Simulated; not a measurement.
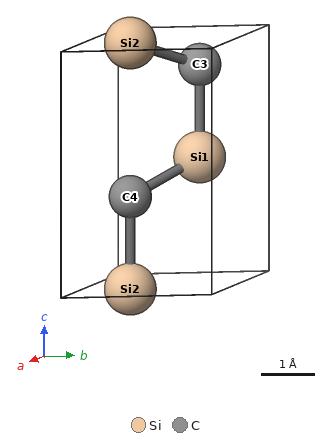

Figure 1. The input geometry (ball-and-stick view of the cell of the calculation, seen slightly off an axis; atoms are numbered from 1 in the order of the input). Near neighbours in the crystal (not all of them lie inside the picture): Si has 4 C at 1.79 to 1.80 Å; C has 4 Si at 1.79 to 1.80 Å.

Geometry relaxation, with input and output: SiC

SiC (4 atoms in the cell), computed with DFT PBE, scalar-relativistic, plane waves, PAW, no spin polarisation.

The structure derives from a Materials Project entry. It belongs to a series of runs on one base structure; here: relaxed at 50 GPa. Figures and captions count atoms from 1; the log counts them from 0 in places.

**Log**
```
Engine: dft, x86_64-unknown-linux-gnu
Pseudopotentials: kind: paw
Pseudopotential: Si, paw, valence charge 4, recommended cutoff 420 eV (normal), Si.paw
Pseudopotential: C, paw, valence charge 4, recommended cutoff 420 eV (normal), C.paw
Functional definition: PBE
  parameter kappa = 0.804
  parameter beta = 0.06672455060314922
  exchange = pbe_x(kappa = kappa, mu = beta*pi^2/3)
  correlation = pbe_c(beta = beta)
Crystal: 4 atoms, lattice volume = 35.363 Å³
Basis set: ecut = 420 eV, 701 PW (Γ), exchange–correlation on 40×40×72 points (8 copies of the dense FFT grid, shifted against one another)
Bands: 12, of which v1, the nominal top of the filled ones, is band 8 counted from 1 (7 counted from 0)
Symmetry: 12 space group operations
Space group: P63mc (ITA 186), of the structure as read, at distance tolerance 3.3e-5 Å
k-points: 76 of 864 (time reversal used)
Non-local potential: Si, projectors of the file, l = 0: 2, l = 1: 2, l = 2: 2
Non-local potential: C, projectors of the file, l = 0: 2, l = 1: 2, l = 2: 1
PAW form: soft (Blöchl's): semilocal exchange-correlation on the pseudo side does not see the compensation charge
PAW one-centre angular grid: Si, 110 points (default); XC on 64 Gauss nodes
PAW one-centre angular grid: C, 110 points (default); XC on 64 Gauss nodes
Initial density: superposition of atomic densities (neutral atoms: chi_scale 0, normalization atom), corrected by the library's trained network
Initial wavefunctions: pseudopotential atomic-orbital guess
Functional: x = pbe(κ = 0.804, μ = 0.2195149727645171), c = pbe(β = 0.06672455060314922)
SCF iter   1: F=—  HF=-1773.383133 eV  |F-HF|=—  |Δ(HF+E_count)|=         —  Δρ=2.38e-3  dr2=1.18e-3  ethr=1.77e-3  ⟨swp⟩=5.7  Hψ=6227  notcnv=0
preconditioner: auto → none  [insulator: Δε(μ)=1.979 eV  Ē_g=13.051 eV  σ=0.020 eV  W_gap=1.00  n_scr=2 (ndim 8)  ℏωp=25.0 eV  f_vac=0.000  D(μ)=0.00/eV (n_scr^D=0)  ε∞_Penn≈4.7]
SCF iter   2: F=—  HF=-1773.383287 eV  |F-HF|=—  |Δ(HF+E_count)|=   1.54e-4  Δρ=9.81e-4  dr2=1.20e-4  ethr=7.37e-6  ⟨swp⟩=2.4  Hψ=2241  notcnv=0
SCF iter   3: F=—  HF=-1773.383338 eV  |F-HF|=—  |Δ(HF+E_count)|=   5.12e-5  Δρ=3.41e-4  dr2=1.77e-5  ethr=7.51e-7  ⟨swp⟩=2.6  Hψ=1549  notcnv=0
SCF iter   4: F=—  HF=-1773.383379 eV  |F-HF|=—  |Δ(HF+E_count)|=   4.14e-5  Δρ=5.22e-5  dr2=3.93e-7  ethr=1.11e-7  ⟨swp⟩=2.8  Hψ=1540  notcnv=0
iter 5 did not close the SCF: its close was put off for the readings that it lacked (scf_convergence_deferred on its scf_iter line)
SCF iter   5: F=-1773.383380 eV  HF=-1773.383380 eV  |F-HF|=1.51e-9  |Δ(HF+E_count)|=   5.86e-7  Δρ=5.74e-6  dr2=7.39e-9  ethr=2.46e-9  ⟨swp⟩=2.1  Hψ=1481  notcnv=0
SCF iter   6: F=-1773.383380 eV  HF=-1773.383380 eV  |F-HF|=4.34e-10  |Δ(HF+E_count)|=   3.23e-9  Δρ=1.57e-6  dr2=4.00e-10  ethr=4.62e-11  ⟨swp⟩=1.9  Hψ=3020  notcnv=0
SCF 1 converged in 6 iterations: F = -1773.383380 eV  dr2 = 4.00e-10
  greatest PAW one-centre occupation: 0.670 electrons in one spin orbital (limit 2), on the C atom at site 3 (counted from 0), in its partial waves of l = 0
relax step   1: F+E_penalty+E_count = -1773.38337984 eV  Δ(F+E_penalty+E_count) = +0.000e0 eV  max|allowed force component| = 1.257e-2 eV/Å  Δτ_max = 0.0000 Å  P = +51.271 GPa  Ω = 35.363 Å³  (6 SCF iters, dr2 threshold 1.00e-7 eV, accepted)
Crystal: 4 atoms, lattice volume = 35.434 Å³
Initial density: handed on by an earlier stage of this run
Initial wavefunctions: those handed on with the density
iter 1 solved again at ethr=9.04e-7 eV; its pass at ethr=3.10e-3 eV (dr2=1.45e-4 eV) is discarded
SCF iter   1: F=—  HF=-1773.405772 eV  |F-HF|=—  |Δ(HF+E_count)|=         —  Δρ=6.02e-4  dr2=1.43e-4  ethr=9.04e-7  ⟨swp⟩=1.0  Hψ=5658  notcnv=0
preconditioner: auto → none  [insulator: Δε(μ)=1.987 eV  Ē_g=13.039 eV  σ=0.020 eV  W_gap=1.00  n_scr=2 (ndim 8)  ℏωp=25.0 eV  f_vac=0.000  D(μ)=0.00/eV (n_scr^D=0)  ε∞_Penn≈4.7]
SCF iter   2: F=—  HF=-1773.405752 eV  |F-HF|=—  |Δ(HF+E_count)|=   2.03e-5  Δρ=1.19e-4  dr2=3.20e-6  ethr=8.94e-7  ⟨swp⟩=2.0  Hψ=1505  notcnv=0
SCF iter   3: F=—  HF=-1773.405751 eV  |F-HF|=—  |Δ(HF+E_count)|=   9.35e-7  Δρ=4.59e-5  dr2=4.94e-7  ethr=2.50e-9  ⟨swp⟩=6.0  Hψ=4626  notcnv=0
SCF iter   4: F=-1773.405751 eV  HF=-1773.405751 eV  |F-HF|=1.14e-9  |Δ(HF+E_count)|=   6.43e-8  Δρ=1.13e-5  dr2=2.90e-8  ethr=2.50e-9  ⟨swp⟩=4.2  Hψ=3161  notcnv=0
SCF 2 converged in 4 iterations: F = -1773.405751 eV  dr2 = 2.90e-8
  greatest PAW one-centre occupation: 0.669 electrons in one spin orbital (limit 2), on the C atom at site 3 (counted from 0), in its partial waves of l = 0
relax step   2: F+E_penalty+E_count = -1773.40575070 eV  Δ(F+E_penalty+E_count) = -2.237e-2 eV  max|allowed force component| = 7.779e-3 eV/Å  Δτ_max = 0.0003 Å  P = +50.474 GPa  Ω = 35.434 Å³  energy of the carried Pulay correction = -1.318e-4 eV  (4 SCF iters, dr2 threshold 4.00e-7 eV, accepted)
Crystal: 4 atoms, lattice volume = 35.476 Å³
iter 1 solved again at ethr=3.31e-7 eV; its pass at ethr=3.10e-3 eV (dr2=5.30e-5 eV) is discarded
SCF iter   1: F=—  HF=-1773.418879 eV  |F-HF|=—  |Δ(HF+E_count)|=         —  Δρ=3.59e-4  dr2=5.21e-5  ethr=3.31e-7  ⟨swp⟩=1.0  Hψ=5660  notcnv=0
preconditioner: auto → none  [insulator: Δε(μ)=1.993 eV  Ē_g=13.031 eV  σ=0.020 eV  W_gap=1.00  n_scr=2 (ndim 8)  ℏωp=24.9 eV  f_vac=0.000  D(μ)=0.00/eV (n_scr^D=0)  ε∞_Penn≈4.7]
SCF iter   2: F=—  HF=-1773.418889 eV  |F-HF|=—  |Δ(HF+E_count)|=   1.05e-5  Δρ=6.79e-5  dr2=1.07e-6  ethr=3.25e-7  ⟨swp⟩=2.0  Hψ=1508  notcnv=0
SCF iter   3: F=-1773.418889 eV  HF=-1773.418889 eV  |F-HF|=2.88e-8  |Δ(HF+E_count)|=   2.95e-7  Δρ=2.57e-5  dr2=1.74e-7  ethr=2.50e-9  ⟨swp⟩=5.2  Hψ=4442  notcnv=0
SCF 3 converged in 3 iterations: F = -1773.418889 eV  dr2 = 1.74e-7
relax step   3: F+E_penalty+E_count = -1773.41888907 eV  Δ(F+E_penalty+E_count) = -1.314e-2 eV  max|allowed force component| = 4.385e-3 eV/Å  Δτ_max = 0.0000 Å  P = +50.004 GPa  Ω = 35.476 Å³  energy of the carried Pulay correction = -2.101e-4 eV  (3 SCF iters, dr2 threshold 4.00e-7 eV, accepted)
Initial wavefunctions: pseudopotential atomic-orbital guess (no wavefunctions were taken with the density)
iter 1 solved again at ethr=3.41e-8 eV; its pass at ethr=3.10e-3 eV (dr2=5.46e-6 eV) is discarded
SCF iter   1: F=—  HF=-1773.419103 eV  |F-HF|=—  |Δ(HF+E_count)|=         —  Δρ=3.27e-5  dr2=2.01e-7  ethr=3.41e-8  ⟨swp⟩=3.4  Hψ=9013  notcnv=0
preconditioner: auto → none  [insulator: Δε(μ)=1.998 eV  Ē_g=13.033 eV  σ=0.020 eV  W_gap=1.00  n_scr=2 (ndim 8)  ℏωp=24.9 eV  f_vac=0.000  D(μ)=0.00/eV (n_scr^D=0)  ε∞_Penn≈4.7]
SCF iter   2: F=—  HF=-1773.419132 eV  |F-HF|=—  |Δ(HF+E_count)|=   2.90e-5  Δρ=1.50e-5  dr2=4.27e-8  ethr=1.26e-9  ⟨swp⟩=2.1  Hψ=1492  notcnv=0
SCF iter   3: F=—  HF=-1773.419132 eV  |F-HF|=—  |Δ(HF+E_count)|=   2.00e-8  Δρ=3.38e-6  dr2=3.05e-9  ethr=2.67e-10  ⟨swp⟩=2.8  Hψ=1614  notcnv=0
SCF iter   4: F=—  HF=-1773.419132 eV  |F-HF|=—  |Δ(HF+E_count)|=  5.87e-10  Δρ=7.53e-7  dr2=1.02e-10  ethr=1.91e-11  ⟨swp⟩=2.0  Hψ=1445  notcnv=0
SCF iter   5: F=-1773.419132 eV  HF=-1773.419132 eV  |F-HF|=8.87e-12  |Δ(HF+E_count)|=  9.75e-11  Δρ=2.39e-7  dr2=7.36e-12  ethr=1.00e-12  ⟨swp⟩=4.1  Hψ=3094  notcnv=0
SCF 4 converged in 5 iterations: F = -1773.419132 eV  dr2 = 7.36e-12
relax step   4: F+E_penalty+E_count = -1773.41913222 eV  Δ(F+E_penalty+E_count) = -2.432e-4 eV  max|allowed force component| = 4.351e-3 eV/Å  Δτ_max = 0.0000 Å  P = +50.015 GPa  Ω = 35.476 Å³  stress off target by 2.35e-2 GPa  SCF on the basis re-selected at this cell (its energy is not comparable with the rows above)  (5 SCF iters)
```

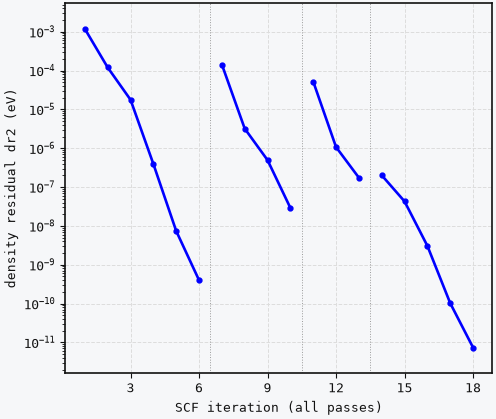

Figure 2. Convergence of the self-consistent field: density residual dr2 against the SCF iteration. The dotted lines part the SCF passes of the relaxation: geometry steps, rejected trials and re-solves on a re-selected basis. The passes take 6, 4, 3 and 5 iterations.

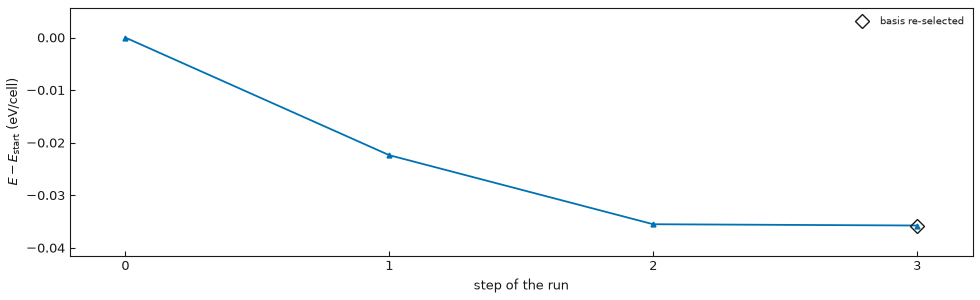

Figure 3. Progress of the relaxation, step by step (the first geometry is step 0 here and step 1 in the log). The atoms keep their places relative to the cell (all moves are under 0.005 Å). The volume changes by +0.3 %, with a = b 2.920 → 2.924 Å (+0.1 %), c 4.788 → 4.790 Å (0.0 %). The space group stays P6_3mc (No. 186). The energy falls by 35.5 meV per cell of the calculation in 2 geometry steps. The largest force component goes from 0.013 to 0.0044 eV/Å. Pressure: 51.27 GPa at the start and 50.01 GPa at the end. A last SCF at the same geometry on a re-selected plane-wave basis shifts the energy by −0.2 meV per cell of the calculation. (Atoms are counted from 1 in the order of the input.)

```
basis re-selected at this cell: Δ(F+E_penalty+E_count) = -2.432e-4 eV, ΔP = +0.010 GPa vs the last step (what re-selecting the basis moved, of the pressure what is left beyond the Pulay correction that the steps carried, after the strain that the cell walked since its last selection, with what the two solves' SCF thresholds leave and, on support functions, any second-order correction that the steps lacked; it is no measure of the basis error at this ecutwfc). This SCF's stress stands 2.35e-2 GPa from its target on what of the cell is left free (relax.cell.stress_tol is 8.00e-2 GPa) and its largest allowed force component is 4.35e-3 eV/Å (relax.f_tol is 8.00e-3 eV/Å): within both
SCF converged after 5 iterations
Free energy (F): -1773.419132 eV
Harris-Foulkes:  -1773.419132 eV  (|F-HF|=8.87e-12)
Internal energy: -1773.419132 eV  (E = F + TS)
E sigma→0 (E₀):  -1773.419132 eV
Fermi energy:    12.691908 eV
--- Per-component energies (eV) ---
  E_band       = 83.692735
  E_kinetic    = 289.553995
  E_local      = -192.184471  (includes V_loc(G=0)·N_el)
  E_nonlocal   = 108.365545
  E_hartree    = 62.196836
  E_xc         = -216.932797
  E_vxc        = -226.413367  (∫ρ·V_xc dr)
  E_paw        = -1225.719153  (= ΣΔE_a)
  E_vpaw       = -20.022662  (= ΣTr[D̂ρ^β])
  E_aug_tail   = 0.000031  (compensation charges beyond the density's cutoff)
  E_ewald      = -598.699118
  E_smearing   = -0.000000  (= −TS)
  E_closure    = -0.000000  (closes the sum)
  Σ components = -1773.419132   (vs F -1773.419132, Δ=0.00e0)
--- Forces (eV/Å), atoms counted from 1 ---
  atom   1  Si     0.00000000    -0.00000000     0.00435097
  atom   2  Si    -0.00000000     0.00000000     0.00435097
  atom   3  C      0.00000000     0.00000000    -0.00435007
  atom   4  C     -0.00000000    -0.00000000    -0.00435007
  max |Σ_I F_I| component: 1.79e-6 eV/Å
--- Stress (GPa, compression-positive) ---
       50.023514      -0.000000      -0.000000
       -0.000000      50.023514       0.000000
       -0.000000       0.000000      49.996938
  P = ⅓ Tr σ = 50.0147 GPa (500.147 kbar)
--- Band table (eV; the first three rows and the last of 76) ---
  k-point 0: bands = ["-5.1516", "-0.9584", "2.0738", "10.3038", "10.3038", "11.5963", "11.6928", "11.6928", "17.8177", "19.3220", "19.3220", "19.5071"]
  k-point 1: bands = ["-4.9983", "-1.6567", "3.0127", "10.3852", "10.3852", "10.8430", "11.5869", "11.5869", "17.9456", "19.3275", "19.3275", "19.9015"]
  k-point 2: bands = ["-4.5421", "-2.7958", "4.8561", "9.0785", "10.6154", "10.6154", "11.3076", "11.3076", "18.3210", "19.4751", "19.4751", "19.6434"]
  k-point 75: bands = ["0.4172", "0.4172", "3.4385", "3.4385", "5.2575", "5.2575", "9.9064", "9.9064", "17.5584", "17.5584", "18.0197", "18.0197"]
--- Relaxed structure (3 steps of the walk, 3 accepted, 1 SCFs on fresh bases) ---
  F+E_penalty+E_count = -1773.41913222 eV   max|allowed force component| = 4.351e-3 eV/Å   (the final SCF, on the basis selected at the relaxed cell)
  cell:  # Å, volume = 35.4760 Å³
    - [2.9242956579434245, -2.8907609071191196e-11, 6.996656099818032e-34]
    - [-1.4621478289466778, 2.5325143279699893, -3.498328049849118e-34]
    - [9.365224282855266e-34, 0.0, 4.790282955649973]
  atoms:
    - { symbol: Si, position: [0.33333333333333337, 0.6666666666666665, 0.49952885253805335] }
    - { symbol: Si, position: [0.6666666666666667, 0.3333333333333332, 0.9995288525380533] }
    - { symbol: C, position: [0.33333333333333337, 0.6666666666666665, 0.8754711474619464] }
    - { symbol: C, position: [0.6666666666666667, 0.3333333333333332, 0.3754711474619465] }
```

**Trajectory as extended XYZ (Å, eV, eV/Å), 4 frames, from step=1 to step=4**
```
4
Lattice="2.9202 0.0000 0.0000 -1.4601 2.5290 0.0000 0.0000 0.0000 4.7883" Properties=species:S:1:pos:R:3:forces:R:3 step=1 energy=-1773.38338 pressure_GPa=51.27
Si    0.0000    1.6860    2.3922    0.0000   0.0000   0.0126
Si    1.4601    0.8430    4.7863    0.0000   0.0000   0.0126
C     0.0000    1.6860    4.1918    0.0000   0.0000  -0.0126
C     1.4601    0.8430    1.7976    0.0000   0.0000  -0.0126
4
Lattice="2.9230 0.0000 0.0000 -1.4615 2.5314 0.0000 0.0000 0.0000 4.7888" Properties=species:S:1:pos:R:3:forces:R:3 step=2 energy=-1773.40575 pressure_GPa=50.47
Si    0.0000    1.6876    2.3921    0.0000   0.0000   0.0078
Si    1.4615    0.8438    4.7865    0.0000   0.0000   0.0078
C     0.0000    1.6876    4.1925    0.0000   0.0000  -0.0078
C     1.4615    0.8438    1.7981    0.0000   0.0000  -0.0078
4
Lattice="2.9243 0.0000 0.0000 -1.4621 2.5325 0.0000 0.0000 0.0000 4.7903" Properties=species:S:1:pos:R:3:forces:R:3 step=3 energy=-1773.41889 pressure_GPa=50.00
Si    0.0000    1.6883    2.3929    0.0000   0.0000   0.0044
Si    1.4621    0.8442    4.7880    0.0000   0.0000   0.0044
C     0.0000    1.6883    4.1938    0.0000   0.0000  -0.0044
C     1.4621    0.8442    1.7986    0.0000   0.0000  -0.0044
4
Lattice="2.9243 0.0000 0.0000 -1.4621 2.5325 0.0000 0.0000 0.0000 4.7903" Properties=species:S:1:pos:R:3:forces:R:3 step=4 energy=-1773.41913 pressure_GPa=50.01
Si    0.0000    1.6883    2.3929    0.0000   0.0000   0.0044
Si    1.4621    0.8442    4.7880    0.0000   0.0000   0.0044
C     0.0000    1.6883    4.1938    0.0000   0.0000  -0.0043
C     1.4621    0.8442    1.7986    0.0000   0.0000  -0.0043
```

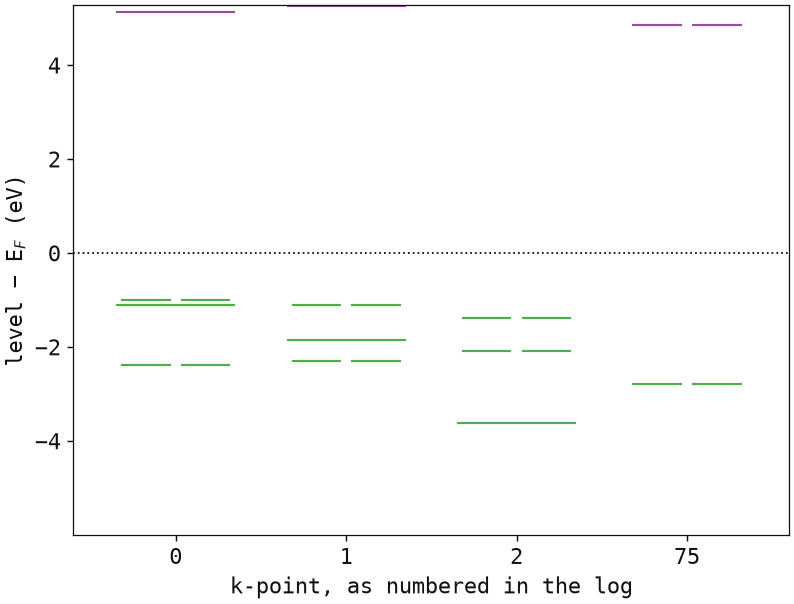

Figure 4. Kohn–Sham levels near the Fermi level (dotted) at the few k-points that the log prints; levels within 0.02 eV of each other stand side by side. Among these points the highest filled and lowest empty levels are 5.87 eV apart; the gap on the full mesh, 2.00 eV, has an edge at a point that isn't printed.

This output came from the following input.

**Input file**
```yaml
crystal:
  lattice:
    - [2.9202407117, 0.0, 0.0]
    - [-1.4601203558, 2.5290026415, 0.0]
    - [0.0, 0.0, 4.7883114909]
  atoms:
    - { symbol: Si, position: [0.3333333333, 0.6666666667, 0.4995822901] }
    - { symbol: Si, position: [0.6666666667, 0.3333333333, 0.9995822901] }
    - { symbol: C, position: [0.3333333333, 0.6666666667, 0.8754177099] }
    - { symbol: C, position: [0.6666666667, 0.3333333333, 0.3754177099] }
basis:
  ecutwfc: 420
kpoints:
  mp_grid: { grid: [12, 12, 6] }
hamiltonian:
  xc: pbe
scf:
  occupations: { method: gaussian, width: 0.02 }
output:
  forces: true
  stress: true
  eigenvalues: true
relax:
  adjacent_minimum: "off"
  f_tol: 0.008
  max_steps: 50
  cell: { stress_tol: 0.08, p_target: 50.0 }
```

Run as:
```bash
dft run input.yaml --threads 1 --pin off --max-ram 2560MiB --backend cpu --events-out ev --progress --plain --runs-dir out
```

**Summary**

| quantity | value |
| --- | --- |
| outcome | converged |
| space group (tolerance 0.01 Å) | P6₃mc (186) |
| electrons treated | 16 |
| free energy | −1773.4191 eV |
| Fermi energy | 12.692 eV |
| gap on the k-point mesh | 2.00 eV |
| pressure | 50.01 GPa |
| final volume | 35.48 Å³ |
| largest force (length of the vector) at the end | 0.004 eV/Å |
| final cell | a = 2.924 Å, b = 2.924 Å, c = 4.790 Å, α = 90.00°, β = 90.00°, γ = 120.00° |
| hardware | 1 thread of Intel Xeon (Granite Rapids), 12 GiB of memory available, shared host |
| wall time | 12 s |
| peak memory | 0.4 GiB |

The cell was relaxed to the target pressure of the input; what is minimised is then the enthalpy E + pV.
